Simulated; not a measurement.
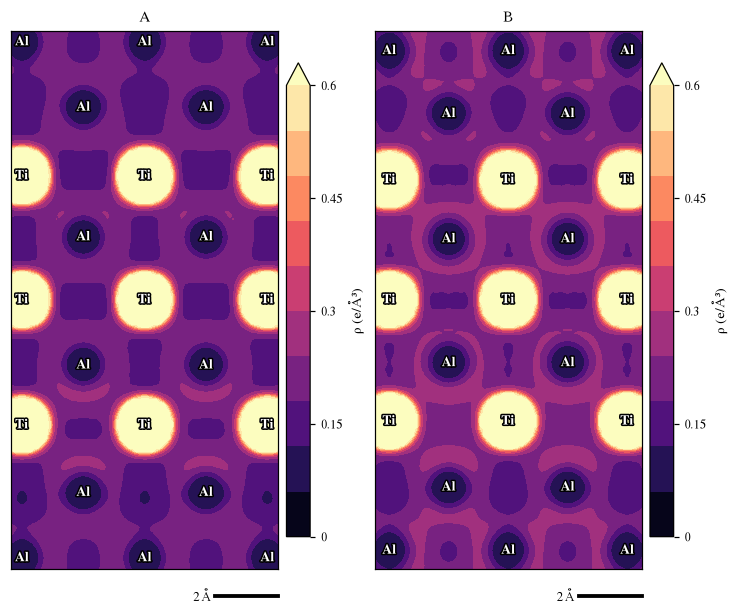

Ti₅Al₁₁. The valence electron density of two cells that differ in size, on the (100) plane of each (indices in the axes of the calculation cell), at one length scale and on one colour scale; one has 14.1 and the other 15.5 Å³ an atom.

Space group P4mm; a cell that goes back to a database of computed crystals (as listed there, or changed since), not necessarily the ambient phase; computed without spin polarisation.

Level of theory: DFT PBEsol, scalar-relativistic, plane waves, PAW.

The density is the valence pseudo-density of a PAW calculation; it isn't the true density close to the nuclei.

The larger cell:

```
Ti Al
1.0
     3.89548    0.00000    0.00000
     0.00000    3.89548    0.00000
     0.00000    0.00000   16.38159
Ti Al
5 11
Cartesian
  1.9477 1.9477 6.1629
  0.0000 0.0000 14.4132
  0.0000 0.0000 1.9624
  1.9477 1.9477 10.0991
  1.9477 1.9477 2.1892
  1.9477 0.0000 0.0455
  0.0000 1.9477 8.1603
  1.9477 0.0000 8.1603
  0.0000 1.9477 0.0455
  0.0000 1.9477 4.0897
  1.9477 0.0000 12.2751
  1.9477 0.0000 4.0897
  0.0000 1.9477 12.2751
  0.0000 0.0000 10.2256
  0.0000 0.0000 6.1248
  1.9477 1.9477 14.3532
```

The smaller cell: a = 3.776 Å, b = 3.776 Å, c = 15.864 Å, α = 90.00°, β = 90.00°, γ = 90.00°.

Q: Which is the denser cell? Describe the effect of the change.

A: Panel B is the smaller cell, by 9 % in volume. From the larger cell to the smaller, one Al–Al contact goes from 2.85 to 2.75 Å, and the density at its midpoint from 0.21 to 0.23 e/Å³; Ti–Al goes from 2.75 to 2.66 Å, and the density at its midpoint from 0.22 to 0.25 e/Å³; the pressure goes from 0.0 to 13 GPa.

Wall times with 16 atoms in the input: PBEsol fixed-volume relaxation, 98 s; PBEsol cell relaxation, 1.8 min. They ran on 4 threads of virtual AMD Turin (Zen 5). Launch command: `dft run input.yaml --threads 4 --pin off --max-ram 10240MiB --backend cpu --events-out ev --progress --plain --runs-dir out`. Each time covers all that its run computed. The hosts were shared, and the program was a development build.
